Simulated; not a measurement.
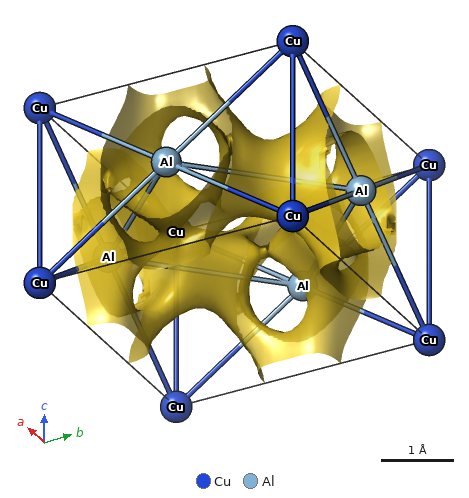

Figure 1: Al$_{2}$Cu. Isosurface of the ELF at 0.55 (yellow), seen at an oblique angle. Core shells and regions of very low density are left out. Sticks mark near contacts.

Space group P4/mmm; a cell that goes back to a database of computed crystals (as listed there, or changed since), not necessarily the ambient phase.

These are results of an electronic-structure code, Kohn-Sham DFT of a periodic cell, LDA, built-in PAW, not measurements.

Core electrons are frozen (PAW), and the valence fields are smoothed inside the atomic spheres.

Input

```
crystal:
  lattice:
    - [4.105182, 0.0, 0.0]
    - [0.0, 4.105182, 0.0]
    - [0.0, 0.0, 2.891313]
  atoms:
    - { symbol: Cu, position: [0.0, 0.0, 0.0] }
    - { symbol: Al, position: [0.0, 0.5, 0.5] }
    - { symbol: Al, position: [0.5, 0.0, 0.5] }
hamiltonian:
  xc: lda
  pseudopotentials: { kind: paw }
kpoints:
  mp_grid: { grid: [7, 7, 9] }
scf:
  occupations: { method: fermi_dirac, width: 0.05 }
output:
  forces: true
  stress: true
  eigenvalues: true
  write_density: true
  write_potential: true
  elf: true
  volumetric_format: npy
relax:
  f_tol: 0.01
  max_steps: 40
  cell: { stress_tol: 0.05 }
```

Command:

```sh
dft run input.yaml --threads 2 --pin off --max-ram 5632MiB --backend cpu --events-out ev --progress --plain --runs-dir out
```

Below, planes, directions and counts refer to the conventional cell (a = 4.04 Å, b = 4.04 Å, c = 2.82 Å, α = 90.00°, β = 90.00°, γ = 90.00°).

The fields are those of the run's last geometry, not of the input's.

**What do the ELF domains correspond to?**

The surface consists of one network that runs through the whole crystal, counted in one cell of 3 atoms. Regions shared between cells count once. Profiles from the grid: Al–Cu (2.47 Å): the ELF peaks at about 0.65 between the atoms. Cu–Cu (2.82 Å): the ELF is about 0.25 at the midpoint (no localised pair shows between them).

**Does the calculation make it a metal, or give it a gap?**

It is gapless in this calculation (a metal or semimetal).

Run time: the LDA cell relaxation behind this (3 atoms in its input) took 5.6 s (wall time) on 2 threads of Intel Xeon Platinum 8488C (Sapphire Rapids), with a peak memory of 0.42 GiB. The host was shared, so the time is rough. The program was a development build.
